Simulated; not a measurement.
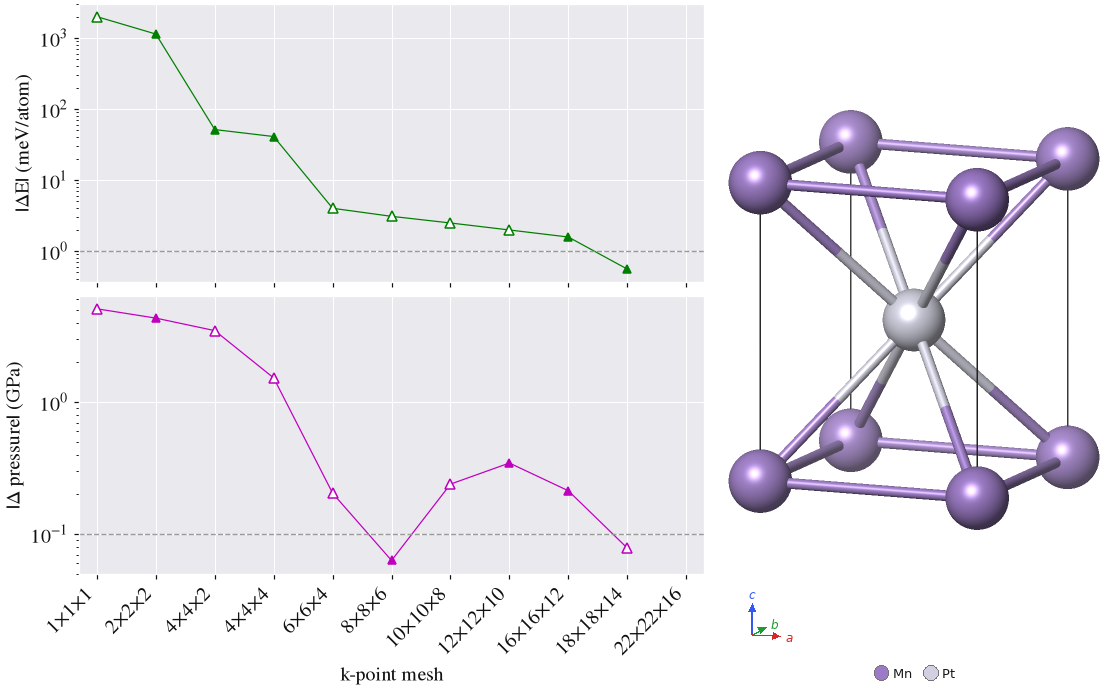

Beside the plot: the structure.

Scan of the k-point mesh.
MnPt (P4/mmm, 2 atoms in the cell); the program, DFT PBE, scalar-relativistic, plane waves, PAW; cutoff 420 eV, Gaussian smearing of 0.1 eV, collinear spins.
ΔE is the free energy less its value at the densest setting, 22×22×16.
Dashed lines or grey bands mark the tolerance: 1 meV/atom and 0.1 GPa.
On logarithmic panels, open markers lie below the reference value and filled ones above.

Question: From which setting is the free energy converged to 1 meV/atom?

Answer: The free energy is within 1 meV/atom of the densest setting's value from 18×18×14 on. It is off by 2000 meV/atom at 1×1×1, 4 meV/atom at 6×6×4 and 1.6 meV/atom at 16×16×12 (on both sides of it). The system is metallic at this level, and the Fermi surface makes the k-point sum converge slowly and unevenly.

Question: And the pressure, to 0.1 GPa?

Answer: The pressure is within 0.1 GPa of the densest setting's value from 18×18×14 on. The agreement at 8×8×6 is by chance. It is off by 5.1 GPa at 1×1×1, 0.2 GPa at 6×6×4 and 0.21 GPa at 16×16×12 (on both sides of it).

Timing: 11 timed runs behind this (PBE single point; inputs of 2 atoms) needed 1.4 to 76 s of wall time each (median 7.3 s), on one thread of Arm Neoverse V1. Launch command: `dft run input.yaml --threads 1 --pin off --max-ram 2560MiB --backend cpu --events-out ev --progress --plain --runs-dir out`. The hosts were shared, and the program was a development build.
